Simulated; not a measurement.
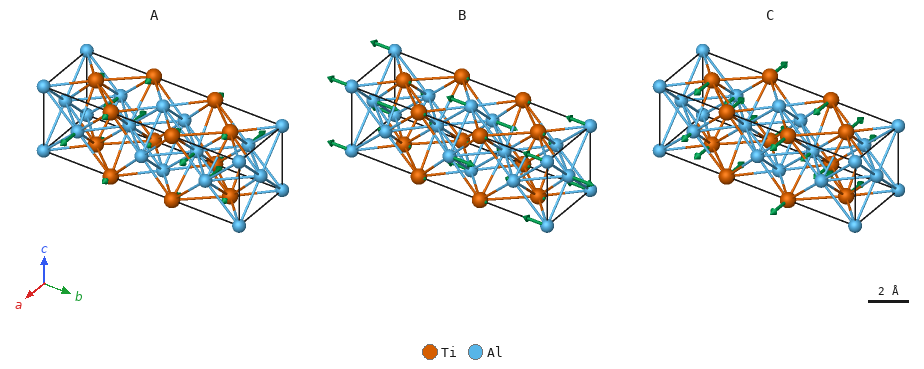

Three optical modes of solid TiAl₂ at 0.98 times its rest volume at the zone centre, in no order. The green arrows give the relative displacements of the atoms. A ball-and-stick model of the conventional cell (2 times the calculation's cell), seen from a free direction. Lengths and directions refer to the drawn axes.

These are results of DFT PBEsol, scalar-relativistic, plane waves, PAW, not measurements. Set-up: plane-wave cutoff 420 eV; k-point mesh 10 × 10 × 10; occupations fermi dirac; smearing width 0.15 eV; no spin polarisation.

The frequencies depend somewhat on the k-mesh and the smearing.

**Rank the modes by frequency, softest first.**

C (226 cm⁻¹), B (300 cm⁻¹), A (350 cm⁻¹). C, B₁g: The Al (2a) and Al (2c) atoms stay at rest; all motion is along a; atoms of one kind move against one another, with no net shift of any sublattice; the kinetic energy is shared as Ti 81 %, Al 19 %. B, B₂u: The Al (2c) and Ti sublattices move against the Al (2a) and Al (4j) sublattices, along b; the kinetic energy is shared as Al 98 %, Ti 2 %. A, B₁g: The Al (2a) and Al (2c) atoms stay at rest; all motion is along a; atoms of one kind move against one another, with no net shift of any sublattice; the kinetic energy is shared as Al 81 %, Ti 19 %. The crystal is metallic in this run.

Run time: the PBEsol phonon run behind this took 2.7 min of wall time on 2 threads of Intel Xeon 6975P-C (Granite Rapids), with a peak memory of 1.8 GiB. Launch command: `dft run input.yaml --threads 2 --pin off --max-ram 6144MiB --backend cpu --events-out ev --progress --plain --runs-dir out`. The host was shared with other jobs. The program was a development build.
